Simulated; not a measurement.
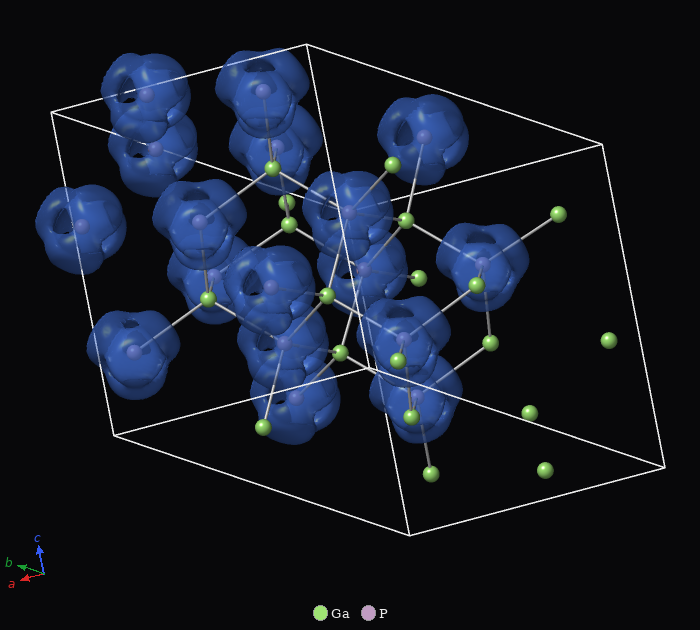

The picture shows: Ga₁₉P₁₇ (cell with a defect). Isosurface of the ELF at 0.75 (blue), seen at an oblique angle. Core shells and regions of very low density are left out. Sticks mark near contacts.

All numbers below come from DFT PBE, scalar-relativistic, plane waves, PAW.

Core electrons are frozen (PAW), and the valence fields are smoothed inside the atomic spheres.

```yaml
crystal:
  lattice:
    - [5.82165, 3.36113, -6.39383]
    - [0.00000, -6.72226, -6.39383]
    - [-5.82165, 3.36113, -6.39383]
  atoms:
    - { symbol: Ga, position: [0.05965, 0.39308, 0.05889] }
    - { symbol: Ga, position: [0.05562, 0.05892, 0.38657] }
    - { symbol: Ga, position: [0.38586, 0.38812, 0.72467] }
    - { symbol: Ga, position: [0.72551, 0.38903, 0.38657] }
    - { symbol: Ga, position: [0.38633, 0.05909, 0.05441] }
    - { symbol: Ga, position: [0.05469, 0.71927, 0.72467] }
    - { symbol: Ga, position: [0.38925, 0.72267, 0.38922] }
    - { symbol: Ga, position: [0.72219, 0.05559, 0.72007] }
    - { symbol: Ga, position: [0.72566, 0.71974, 0.05440] }
    - { symbol: Ga, position: [0.76930, 0.10266, 0.11037] }
    - { symbol: Ga, position: [0.77823, 0.77738, 0.44411] }
    - { symbol: Ga, position: [0.10979, 0.10047, 0.77495] }
    - { symbol: Ga, position: [0.44396, 0.11166, 0.44411] }
    - { symbol: Ga, position: [0.11309, 0.78068, 0.11211] }
    - { symbol: Ga, position: [0.76709, 0.44318, 0.77493] }
    - { symbol: Ga, position: [0.11131, 0.44471, 0.44925] }
    - { symbol: Ga, position: [0.44404, 0.77744, 0.77763] }
    - { symbol: Ga, position: [0.44729, 0.44649, 0.11210] }
    - { symbol: Ga, position: [0.93734, 0.27075, 0.93229] }
    - { symbol: P, position: [0.93114, 0.93420, 0.26261] }
    - { symbol: P, position: [0.26193, 0.26221, 0.60161] }
    - { symbol: P, position: [0.60082, 0.26454, 0.26260] }
    - { symbol: P, position: [0.26582, 0.93115, 0.93031] }
    - { symbol: P, position: [0.92880, 0.59533, 0.60158] }
    - { symbol: P, position: [0.26433, 0.59773, 0.26639] }
    - { symbol: P, position: [0.59707, 0.93049, 0.59630] }
    - { symbol: P, position: [0.59775, 0.59921, 0.93030] }
    - { symbol: P, position: [0.98958, 0.32299, 0.32335] }
    - { symbol: P, position: [0.98630, 0.98138, 0.64874] }
    - { symbol: P, position: [0.32392, 0.32332, 0.98932] }
    - { symbol: P, position: [0.64797, 0.31971, 0.64874] }
    - { symbol: P, position: [0.32008, 0.98712, 0.31912] }
    - { symbol: P, position: [0.98990, 0.65734, 0.98932] }
    - { symbol: P, position: [0.31939, 0.65282, 0.65339] }
    - { symbol: P, position: [0.64896, 0.98237, 0.98469] }
    - { symbol: P, position: [0.65371, 0.65350, 0.31911] }
```

Question: Describe the localisation domains.

Answer: At this value the surface marks out 17 regions on P in which the atom's valence shell and bonds are merged, counted in one cell of 36 atoms. Any copies at cell faces, edges or corners count once.

Values along the shortest contacts:
Ga–P (2.34 Å): the ELF peaks at about 0.90 in the valence shell of P, 0.9 Å from its nucleus, and is about 0.75 at the midpoint. Ga–Ga (2.37 Å): the ELF peaks at about 0.70 between the atoms.

The PBE relaxation behind this (36 atoms in its input) took 3.8 min of wall time on 4 threads of Arm Neoverse V2, with a peak memory of 2.8 GiB. Launch command: `dft run input.yaml --threads 4 --pin off --max-ram 10240MiB --backend cpu --events-out ev --progress --plain --runs-dir out`. The host was shared with other jobs. The program was a development build.
